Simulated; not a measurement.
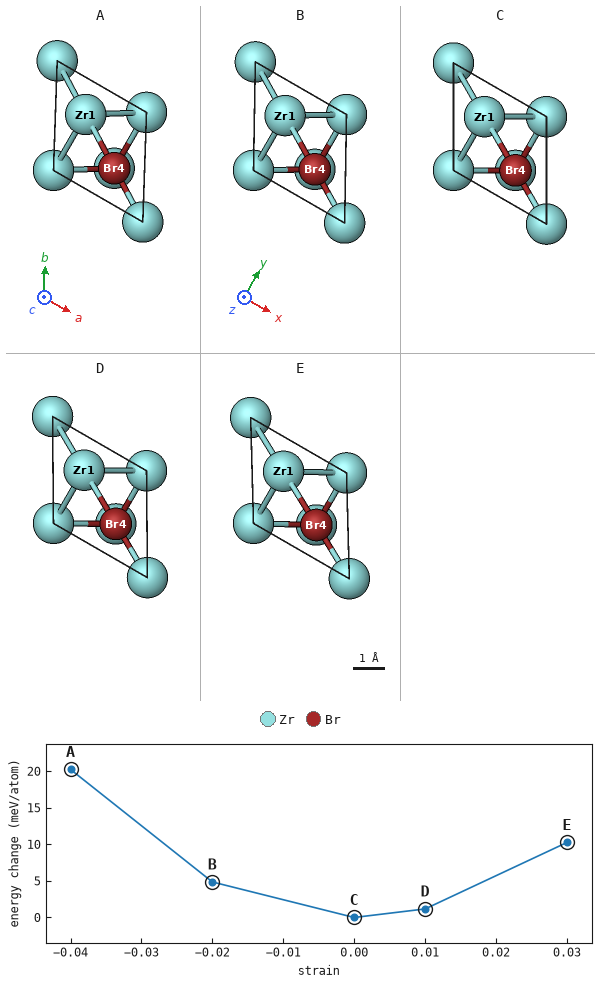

Energy scan for a crystal of ZrBr (R-3m), in which the cell is strained along x and oppositely along y, with the atoms kept at their fractional coordinates. x, y and z are the Cartesian axes of the input. The lettered frames are marked on the plot. The picture is a ball-and-stick view of the conventional cell (3 times the calculation's cell), seen along the c axis. Lengths and directions refer to the drawn axes.

These are results of DFT PBEsol, scalar-relativistic, plane waves, PAW, not measurements. (plane-wave cutoff 420 eV; k-point mesh 18 × 18 × 18; occupations gaussian; smearing width 0.15 eV; no spin polarisation). Energies (free energies at the smearing named) are counted from the cell as listed in its source, which wasn't relaxed.

**Describe the profile.**

Of the computed points the lowest is at the strain 0.00, 0.0 meV/atom. The unrelaxed reference is under a pressure of −1.1 GPa. The distortion takes the space group from R-3m to C2/m. At the strain −0.04 the cell of the drawing goes a 3.503 → 3.363 Å, b 3.503 → 3.575 Å, γ 120.0° → 118.1°.

The computed points:

```csv
strain,energy change (meV/atom)
−0.040,20.2
−0.020,4.9
0.000,0.0
0.010,1.2
0.030,10.3
```

Run times: 4 of the runs behind this (PBEsol single point; inputs of 4 atoms) took 3.3 to 5.3 min of wall time each, on one thread of Arm Neoverse V1. Launch command: `dft run input.yaml --threads 1 --pin off --max-ram 2560MiB --backend cpu --events-out ev --progress --plain --runs-dir out`. The hosts were shared, so the times are rough. The program was a development build.
